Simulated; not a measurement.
## Electronic structure of MoSeS in real space

Input

```
crystal:
  lattice:
    - [3.2105021584, 0.0, 0.0]
    - [-1.6052510792, 2.7803764281, 0.0]
    - [0.0, 0.0, 12.4092477829]
  atoms:
    - { symbol: Mo, position: [0.3572951524, 0.6850024885, 0.0592733366] }
    - { symbol: Mo, position: [0.6906284858, 0.3516691552, 0.5593184223] }
    - { symbol: Se, position: [0.3572951524, 0.6850024885, 0.6961900737] }
    - { symbol: Se, position: [0.3572951524, 0.6850024885, 0.4224442517] }
    - { symbol: S, position: [0.5468575712, 0.2416542241, 0.8844924263] }
    - { symbol: S, position: [0.6906284858, 0.3516691552, 0.1838854896] }
basis:
  ecutwfc: 420
kpoints:
  mp_grid: { grid: [9, 9, 2] }
hamiltonian:
  xc: pbe
  dispersion: d3bj
scf:
  occupations: { method: gaussian, width: 0.05 }
output:
  forces: true
  stress: true
  eigenvalues: true
  write_density: true
  write_potential: true
  elf: true
  volumetric_format: npy
relax:
  adjacent_minimum: "off"
  f_tol: 0.01
  max_steps: 80
  cell: { stress_tol: 0.1 }
```

Command:

```sh
dft run input.yaml --threads 1 --pin off --max-ram 2560MiB --backend cpu --events-out ev --progress --plain --runs-dir out
```

Below, planes, directions and counts refer to the conventional cell (a = 3.21 Å, b = 3.21 Å, c = 12.41 Å, α = 90.00°, β = 90.00°, γ = 120.00°).

The fields are those of the relaxed geometry.

Space group P-6m2; a structure from a database of computed crystals, not necessarily the ambient phase; changed on purpose from its base cell (atom 5 moved 0.75 A; relaxed back); computed without spin polarisation.

The calculation used DFT PBE+D3(BJ), scalar-relativistic, plane waves, PAW.

The density is the valence pseudo-density of a PAW calculation; it isn't the true density close to the nuclei.

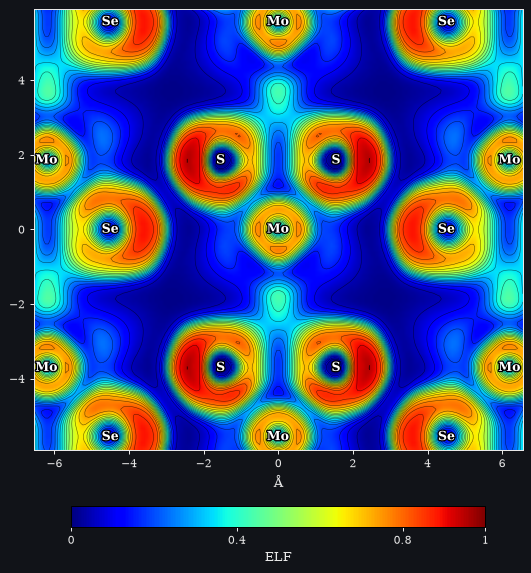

Figure 1. Electron localisation function on the (110) plane of the conventional cell.

What does the map show?

Answer. The section cuts through Mo, Se and S sites.
Mo–S (2.41 Å): the ELF peaks at about 0.85 in the valence shell of S, 0.8 Å from its nucleus, and is about 0.45 at the midpoint.
Mo–Se (2.51 Å): the ELF is about 0.50 at the midpoint.
The features right at Mo lie inside the PAW spheres, where the map follows smoothed inner orbitals and isn't to be read closely.

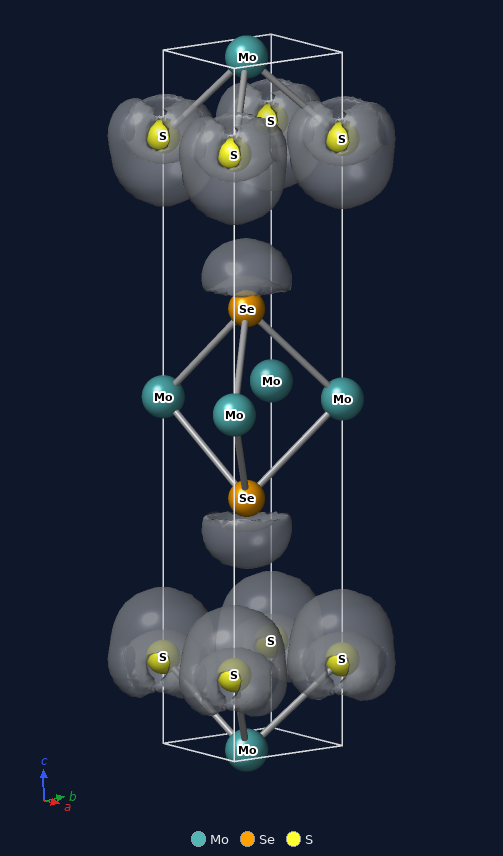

Figure 2. Isosurface of the ELF at 0.8 (grey), seen slightly off an axis. Core shells and regions of very low density are left out. Sticks mark near contacts.

Where are the electrons localised?

Answer. At this value the surface marks out two lobes on Se, pointing away from the bonds (lone pairs) and two regions wrapped around S (the valence shell of each), counted in one cell of 6 atoms. Any copies at cell faces, edges or corners count once.

Does the calculation give a band gap?

Answer. It is gapped, with a Kohn–Sham gap of 0.66 eV at the computed k-points (the band edges may lie off the mesh, which would make the gap smaller).

Timing: the PBE+D3(BJ) cell relaxation behind this (6 atoms in its input) took 2.9 min on one thread of Intel Xeon 6975P-C (Granite Rapids), with a peak memory of 0.63 GiB. The host was shared with other jobs. The program was a development build.
